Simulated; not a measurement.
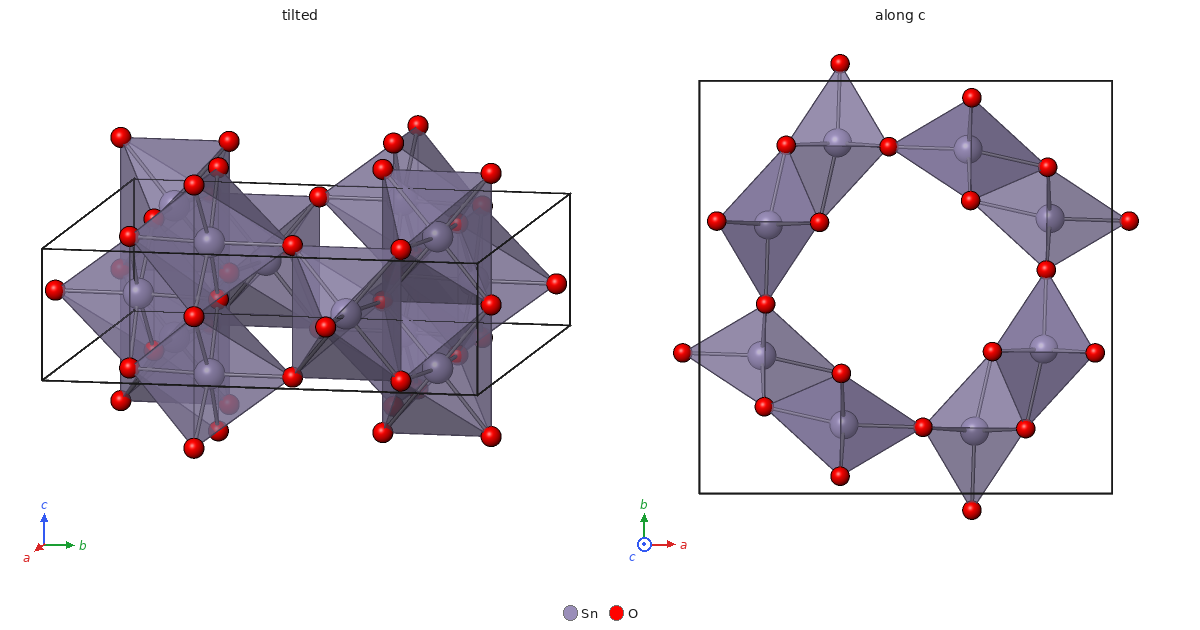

We look at a polyhedral model of the crystal slightly off an axis and along the c axis. One conventional unit cell is framed, with atoms on its boundary repeated. Some neighbours outside the box are added.

SnO₂, space group I4/m (No. 87), a = 10.66 Å, b = 10.66 Å, c = 3.19 Å, α = 90.00°, β = 90.00°, γ = 90.00°.

Method used: unnamed code, DFT, PBE, plane waves, PAW. It ran with plane-wave cutoff 420 eV, k-points about 0.26 Å⁻¹ apart, Fermi-Dirac smearing of 0.02 eV, no spin polarisation.

**Is the electronic structure metallic or gapped?**

A semiconductor at this level, with a gap of 2.04 eV, indirect; the smallest direct gap is 2.23 eV.

**State the hydrostatic pressure.**

The computed pressure is 6.1 GPa (compressed: it would expand). The stress isn't hydrostatic: its largest component is 7.0 GPa in size.

The structure was taken from a structure listed in the Materials Project. Earlier steps of the study, as a rule a relaxation of our own, may have changed the cell and positions, so they can lie some per cent off the listed ones. It went into a calculation with the program.

At this level of theory the run's own cell isn't at rest (compressed, at 6 GPa), so its distances can differ from those at equilibrium, the more so the softer the solid.

Cost: the PBE band structure behind this (12 atoms in its input) took 24 s of wall time on one NVIDIA H100 GPU, with 2 threads of AMD EPYC 7R13 (Zen 3). The host was shared, so the time is rough. The program was a development build.
